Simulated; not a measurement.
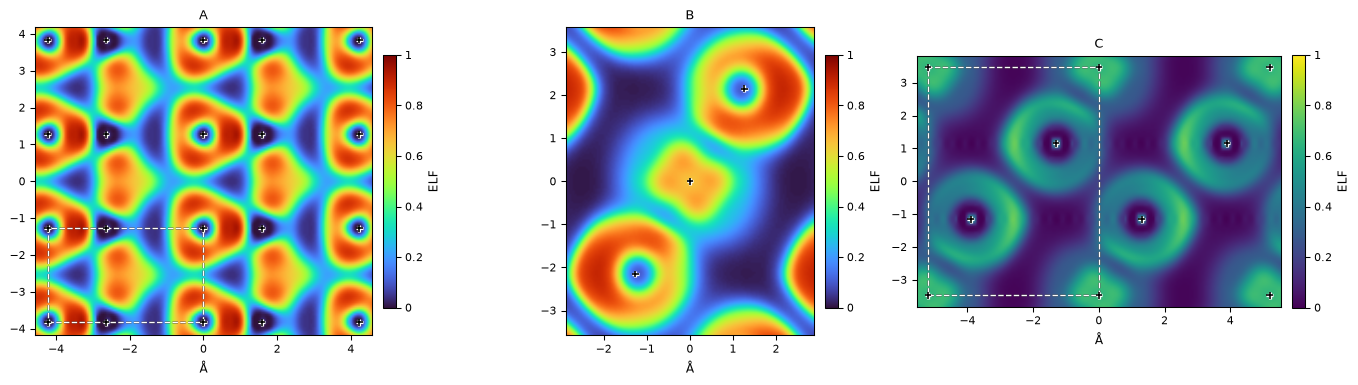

The ELF of 3 systems, each on a plane through atoms (crosses mark nuclei in the plane).

All numbers below come from Kohn-Sham DFT of a periodic cell, PBE0, built-in PAW.

System 1: Te₂Pt, the (110) plane of the conventional cell. Space group P-3m1; not relaxed (largest force 0.7 eV/Å); computed pressure about 5 GPa in this cell.

System 2: PtSe₂, the (110) plane of the conventional cell. Space group P-3m1; computed pressure about 3 GPa in this cell.

```xyz
3
Lattice="3.7240 0.0000 0.0000 -1.8620 3.2251 0.0000 0.0000 0.0000 5.0620" Properties=species:S:1:pos:R:3 pbc="T T T"
Pt    0.0000    0.0000    0.0000
Se    1.8620    1.0750    3.7965
Se    0.0000    2.1501    1.2655
```

System 3: BN, the (11̄0) plane of the conventional cell. Space group P6₃mc; a cell that goes back to a database of computed crystals (as listed there, or changed since), not necessarily the ambient phase; computed pressure about −9 GPa in this cell.

```
N B
1.0
     2.55394    0.00000    0.00000
    -1.27697    2.21178    0.00000
     0.00000    0.00000    4.22685
N B
2 2
Direct
  0.33333 0.66667 0.12528
  0.66667 0.33333 0.62528
  0.33333 0.66667 0.49972
  0.66667 0.33333 0.99972
```

### Match each panel to its system.

Panel A is system 3, BN: the plane holds N and B. B–N (1.58 Å): the ELF peaks at about 0.95 between the atoms: a polar covalent bond. Panel B is system 2, PtSe₂: the plane holds Pt and Se. Pt–Se (2.49 Å): the ELF is about 0.50 at the midpoint. Panel C is system 1, Te₂Pt: the plane holds Pt and Te. Te–Pt (2.66 Å): the ELF is about 0.55 at the midpoint.

Wall times: PBE0 band structure (4 atoms), 26 s; PBE0 single point (2 runs, 3 atoms), 24 to 49 s each. They ran on one NVIDIA H100 GPU, with 2 threads of AMD EPYC 7R13 (Zen 3). Each time covers all that its run computed. The hosts were shared, so the times are rough. The program was a development build.
